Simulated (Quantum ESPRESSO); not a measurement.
Run report: KMgF3, band-structure run (part 2 of 2)

The same run, continued: KMgF3 (Pm-3m, 5 atoms in the cell); Kohn-Sham DFT of a periodic cell, LDA, GBRV 1.5 LDA, no spin polarisation (Quantum ESPRESSO 7.5); cutoff 612.26 eV, 7×7×7 k-mesh, fermi-dirac of 0.05 eV. The structure derives from an entry of the Crystallography Open Database.

## The program's output, continued
```
   -67.5349 -34.9904 -34.9904 -34.9904 -22.8344 -17.3111 -16.7310 -16.7310
    -6.5583  -6.5583  -6.4868  -0.3945   0.1355   0.1355   1.4074   1.4527
     1.4527   1.8278   1.9879   1.9879  10.3061  12.7428  12.7428  14.5570
    14.5570  14.7994  16.0263  18.4047

          k = 0.1429 0.1429 0.2857 (  2175 PWs)   bands (ev):

   -67.5348 -34.9935 -34.9903 -34.9903 -22.8223 -17.2447 -16.7942 -16.7258
    -6.5748  -6.5479  -6.4741  -0.5147   0.1990   0.3838   0.9944   1.2262
     1.4517   1.8598   1.9169   1.9417  11.0960  13.1381  13.1660  14.5978
    14.6922  14.9997  16.1041  17.8968

          k = 0.1429 0.1429 0.4286 (  2187 PWs)   bands (ev):

   -67.5348 -34.9961 -34.9902 -34.9902 -22.8126 -17.1753 -16.8610 -16.7217
    -6.5706  -6.5396  -6.4821  -0.5419   0.2587   0.5516   0.6784   1.0777
     1.5189   1.7485   1.8580   1.8915  12.1268  13.0159  13.5402  14.5437
    14.9426  15.2025  16.3876  17.6582

          k = 0.1429 0.2857 0.2857 (  2176 PWs)   bands (ev):

   -67.5348 -34.9935 -34.9934 -34.9902 -22.8119 -17.1729 -16.8124 -16.7603
    -6.6067  -6.5691  -6.4771  -0.7210   0.3508   0.6333   0.6783   1.1726
     1.2539   1.8792   1.8819   2.0711  11.7074  13.3995  13.6036  14.4663
    14.7389  15.0812  16.3423  17.4573

          k = 0.1429 0.2857 0.4286 (  2172 PWs)   bands (ev):

   -67.5348 -34.9959 -34.9934 -34.9901 -22.8035 -17.0938 -16.8665 -16.7699
    -6.6164  -6.5914  -6.4904  -0.8226   0.4383   0.4541   0.8221   1.0275
     1.3054   1.7745   1.8564   2.1357  12.5224  13.2928  13.9182  14.2631
    14.9346  15.3791  16.4872  17.3108

          k = 0.1429 0.4286 0.4286 (  2179 PWs)   bands (ev):

   -67.5347 -34.9959 -34.9959 -34.9901 -22.7962 -16.9947 -16.8761 -16.8371
    -6.6482  -6.6371  -6.4966  -0.9872   0.2764   0.5904   0.9887   1.0458
     1.1917   1.7677   1.7810   2.2938  12.8848  13.6005  13.8520  14.2175
    15.4480  15.5049  16.5951  16.6906

          k = 0.2857 0.2857 0.2857 (  2178 PWs)   bands (ev):

   -67.5348 -34.9934 -34.9933 -34.9933 -22.8029 -17.1052 -16.8049 -16.8049
    -6.6308  -6.6308  -6.5142  -0.9838   0.6260   0.6805   0.6805   1.0227
     1.0227   2.0287   2.0287   2.0958  12.0810  13.5437  13.5437  14.6627
    14.6627  15.0704  16.6672  17.9126

          k = 0.2857 0.2857 0.4286 (  2180 PWs)   bands (ev):

   -67.5347 -34.9959 -34.9933 -34.9933 -22.7957 -17.0280 -16.8635 -16.7988
    -6.6606  -6.6503  -6.5631  -1.1360   0.5078   0.7506   0.8133   0.8581
     1.1478   2.0299   2.0474   2.1772  12.5956  13.2334  13.5074  14.6208
    14.8921  15.6737  16.6755  17.4759

          k = 0.2857 0.4286 0.4286 (  2191 PWs)   bands (ev):

   -67.5347 -34.9958 -34.9958 -34.9932 -22.7895 -16.9495 -16.8667 -16.8420
    -6.6984  -6.6935  -6.6205  -1.3289   0.4738   0.7749   0.7906   0.9670
     1.1772   2.0962   2.1015   2.3023  12.7072  13.1178  13.1360  14.7425
    15.6979  15.8253  16.9122  17.0554

          k = 0.4286 0.4286 0.4286 (  2212 PWs)   bands (ev):

   -67.5347 -34.9957 -34.9957 -34.9957 -22.7840 -16.8999 -16.8592 -16.8592
    -6.7384  -6.7384  -6.7153  -1.5459   0.6130   0.6806   0.6806   1.1783
     1.1783   2.2867   2.2867   2.3205  12.5890  12.7258  12.7258  15.6333
    15.8919  15.8919  17.1722  17.3212

     the Fermi energy is     5.6998 ev

!    total energy              =    -328.45649880 Ry
     estimated scf accuracy    <          9.9E-10 Ry
     smearing contrib. (-TS)   =       0.00000000 Ry
     internal energy E=F+TS    =    -328.45649880 Ry

     The total energy is F=E-TS. E is the sum of the following terms:
     one-electron contribution =    -182.18870258 Ry
     hartree contribution      =     106.92698227 Ry
     xc contribution           =     -53.15810780 Ry
     ewald contribution        =    -200.03667069 Ry

     convergence has been achieved in   8 iterations

     Forces acting on atoms (cartesian axes, Ry/au):

     atom    1 type  1   force =     0.00000000    0.00000000    0.00000000
     atom    2 type  2   force =     0.00000000    0.00000000    0.00000000
     atom    3 type  3   force =     0.00000000    0.00000000    0.00000000
     atom    4 type  3   force =     0.00000000    0.00000000    0.00000000
     atom    5 type  3   force =     0.00000000    0.00000000    0.00000000

     Total force =     0.000000     Total SCF correction =     0.000000

     Computing stress (Cartesian axis) and pressure

          total   stress  (Ry/bohr**3)                   (kbar)     P=      -45.91
  -0.00031206   0.00000000   0.00000000          -45.91        0.00        0.00
   0.00000000  -0.00031206   0.00000000            0.00      -45.91        0.00
   0.00000000   0.00000000  -0.00031206            0.00        0.00      -45.91

=------------------------------------------------------------------------------=
   JOB DONE.
=------------------------------------------------------------------------------=
```

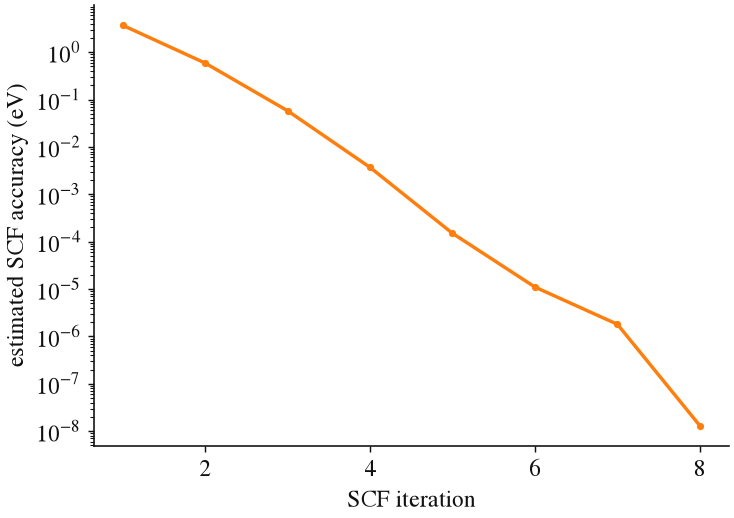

Convergence of the self-consistent field: estimated SCF accuracy against the iteration. The field takes 8 iterations in all.

This output came from the following input.

## The input
```
&CONTROL
  calculation = 'scf'
  prefix = 'pwscf'
  outdir = './tmp'
  pseudo_dir = './pseudo'
  tprnfor = .true.
  tstress = .true.
  disk_io = 'low'
/
&SYSTEM
  ibrav = 0
  nat = 5
  ntyp = 3
  ecutwfc = 45
  ecutrho = 360
  nbnd = 28
  occupations = 'smearing'
  smearing = 'fd'
  degauss = 0.00367493
/
&ELECTRONS
  conv_thr = 1d-09
  electron_maxstep = 120
  mixing_beta = 0.5
/
ATOMIC_SPECIES
K     39.0983 k_lda_v1.4.uspp.F.UPF
Mg    24.3050 mg_lda_v1.4.uspp.F.UPF
F     18.9984 f_lda_v1.4.uspp.F.UPF
CELL_PARAMETERS angstrom
   3.9859000000    0.0000000000    0.0000000000
   0.0000000000    3.9859000000    0.0000000000
   0.0000000000    0.0000000000    3.9859000000
ATOMIC_POSITIONS crystal
K      0.5000000000    0.5000000000    0.5000000000
Mg     0.0000000000    0.0000000000    0.0000000000
F      0.0000000000    0.0000000000    0.5000000000
F      0.0000000000    0.5000000000    0.0000000000
F      0.5000000000    0.0000000000    0.0000000000
K_POINTS automatic
7 7 7 0 0 0
```

## File bands.in
```
&CONTROL
  calculation = 'bands'
  prefix = 'pwscf'
  outdir = './tmp'
  pseudo_dir = './pseudo'
  disk_io = 'low'
  verbosity = 'high'
/
&SYSTEM
  ibrav = 0
  nat = 5
  ntyp = 3
  ecutwfc = 45
  ecutrho = 360
  nbnd = 28
  occupations = 'smearing'
  smearing = 'fd'
  degauss = 0.00367493
/
&ELECTRONS
  conv_thr = 1d-08
  electron_maxstep = 120
  mixing_beta = 0.5
  diago_full_acc = .true.
  startingwfc = 'random'
/
ATOMIC_SPECIES
K     39.0983 k_lda_v1.4.uspp.F.UPF
Mg    24.3050 mg_lda_v1.4.uspp.F.UPF
F     18.9984 f_lda_v1.4.uspp.F.UPF
CELL_PARAMETERS angstrom
   3.9859000000    0.0000000000    0.0000000000
   0.0000000000    3.9859000000    0.0000000000
   0.0000000000    0.0000000000    3.9859000000
ATOMIC_POSITIONS crystal
K      0.5000000000    0.5000000000    0.5000000000
Mg     0.0000000000    0.0000000000    0.0000000000
F      0.0000000000    0.0000000000    0.5000000000
F      0.0000000000    0.5000000000    0.0000000000
F      0.5000000000    0.0000000000    0.0000000000
K_POINTS crystal
60
 0.0000000000  0.0000000000  0.0000000000 1
 0.0000000000  0.0714285714  0.0000000000 1
 0.0000000000  0.1428571429  0.0000000000 1
 0.0000000000  0.2142857143  0.0000000000 1
 0.0000000000  0.2857142857  0.0000000000 1
 0.0000000000  0.3571428571  0.0000000000 1
 0.0000000000  0.4285714286  0.0000000000 1
 0.0000000000  0.5000000000  0.0000000000 1
 0.0714285714  0.5000000000  0.0000000000 1
 0.1428571429  0.5000000000  0.0000000000 1
 0.2142857143  0.5000000000  0.0000000000 1
 0.2857142857  0.5000000000  0.0000000000 1
 0.3571428571  0.5000000000  0.0000000000 1
 0.4285714286  0.5000000000  0.0000000000 1
 0.5000000000  0.5000000000  0.0000000000 1
 0.4545454545  0.4545454545  0.0000000000 1
 0.4090909091  0.4090909091  0.0000000000 1
 0.3636363636  0.3636363636  0.0000000000 1
 0.3181818182  0.3181818182  0.0000000000 1
 0.2727272727  0.2727272727  0.0000000000 1
 0.2272727273  0.2272727273  0.0000000000 1
 0.1818181818  0.1818181818  0.0000000000 1
 0.1363636364  0.1363636364  0.0000000000 1
 0.0909090909  0.0909090909  0.0000000000 1
 0.0454545455  0.0454545455  0.0000000000 1
 0.0000000000  0.0000000000  0.0000000000 1
 0.0357142857  0.0357142857  0.0357142857 1
 0.0714285714  0.0714285714  0.0714285714 1
 0.1071428571  0.1071428571  0.1071428571 1
 0.1428571429  0.1428571429  0.1428571429 1
 0.1785714286  0.1785714286  0.1785714286 1
 0.2142857143  0.2142857143  0.2142857143 1
 0.2500000000  0.2500000000  0.2500000000 1
 0.2857142857  0.2857142857  0.2857142857 1
 0.3214285714  0.3214285714  0.3214285714 1
 0.3571428571  0.3571428571  0.3571428571 1
 0.3928571429  0.3928571429  0.3928571429 1
 0.4285714286  0.4285714286  0.4285714286 1
 0.4642857143  0.4642857143  0.4642857143 1
 0.5000000000  0.5000000000  0.5000000000 1
 0.4545454545  0.5000000000  0.4545454545 1
 0.4090909091  0.5000000000  0.4090909091 1
 0.3636363636  0.5000000000  0.3636363636 1
 0.3181818182  0.5000000000  0.3181818182 1
 0.2727272727  0.5000000000  0.2727272727 1
 0.2272727273  0.5000000000  0.2272727273 1
 0.1818181818  0.5000000000  0.1818181818 1
 0.1363636364  0.5000000000  0.1363636364 1
 0.0909090909  0.5000000000  0.0909090909 1
 0.0454545455  0.5000000000  0.0454545455 1
 0.0000000000  0.5000000000  0.0000000000 1
 0.5000000000  0.5000000000  0.0000000000 1
 0.5000000000  0.5000000000  0.0625000000 1
 0.5000000000  0.5000000000  0.1250000000 1
 0.5000000000  0.5000000000  0.1875000000 1
 0.5000000000  0.5000000000  0.2500000000 1
 0.5000000000  0.5000000000  0.3125000000 1
 0.5000000000  0.5000000000  0.3750000000 1
 0.5000000000  0.5000000000  0.4375000000 1
 0.5000000000  0.5000000000  0.5000000000 1
```

Run as:
```bash
OMP_NUM_THREADS=1 mpirun -n 2 pw.x -nk 2 -in pw.in > pw.out
OMP_NUM_THREADS=1 mpirun -n 2 pw.x -nk 2 -in bands.in > bands.out
```

## Key numbers

| quantity | value |
| --- | --- |
| outcome | converged |
| space group (tolerance 0.01 Å) | Pm-3m (221) |
| electrons treated | 40 |
| free energy | −4468.8783 eV |
| gap on the k-point mesh | 6.99 eV |
| gap on the band path | 6.96 eV |
| pressure | −4.59 GPa |
| largest force (length of the vector) | under 0.001 eV/Å |
| hardware | 2 threads of Intel Xeon @ 2.50GHz (Skylake/Cascade Lake), 16 GiB of memory available, shared host |
| wall time | 56 s (CPU time 1.8 min) |
| peak memory | 0.34 GiB |

Further notes kept with the run: eigenvalues not converged.
